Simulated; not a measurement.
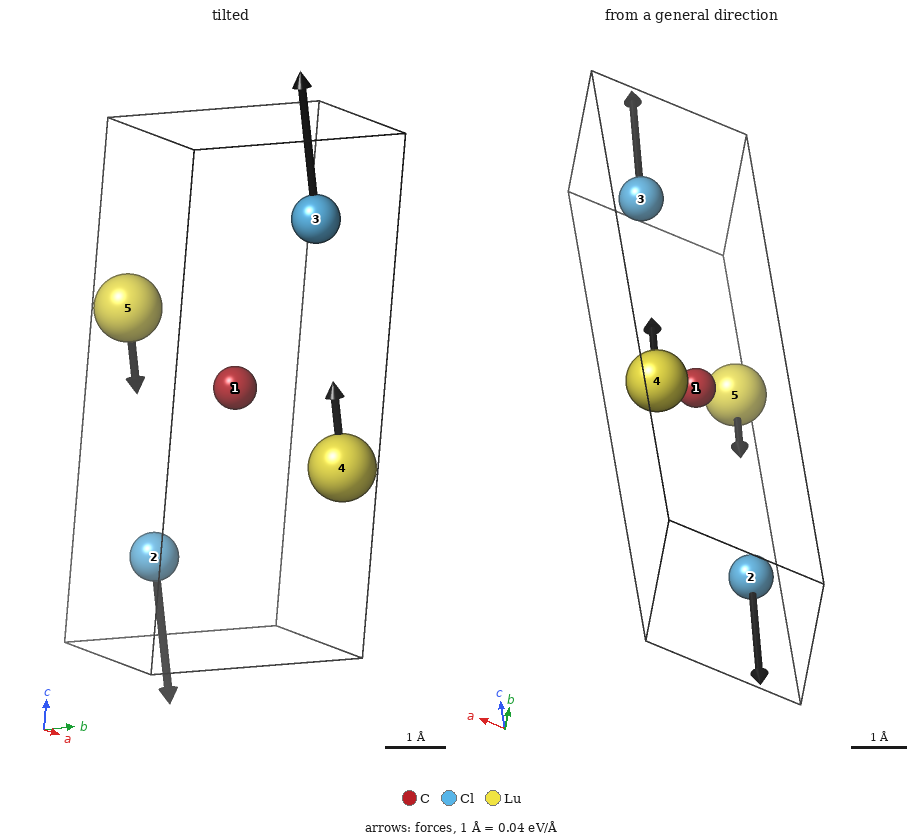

Crystal structure, spheres-only style, seen slightly off an axis and from a general direction. The cell (the run's own, in a reduced setting) is outlined; an atom on or near a face, edge or corner is repeated at each equivalent position. The arrows are the computed forces on the atoms.

System: Lu₂CCl₂. Method used: DFT PBE, spin-orbit coupling, plane waves, PAW. It ran with a basis cut at 420 eV, k-points about 0.25 Å⁻¹ apart, Gaussian smearing of 0.05 eV, no moments seeded, so the run stays non-magnetic, spinor wavefunctions.

> Do the forces show a relaxed structure?

No. The atoms still feel forces of up to about 0.087 eV/Å, above a usual threshold of 0.01 to 0.03 eV/Å.

> Which atom has the biggest force on it?

Cl2 and Cl3, about 0.087 eV/Å.

The model was built from a structure listed in the Materials Project. Earlier steps of the study may have refined or changed the cell and positions. It was run through an electronic-structure code as a DFT input.

Run time: a run of the PBE single point with spin-orbit coupling behind this (5 atoms in its input) took 50 s on 8 threads of Intel Xeon 6975P-C (Granite Rapids), with a peak memory of 2.6 GiB. The host was shared, and the program was a development build.
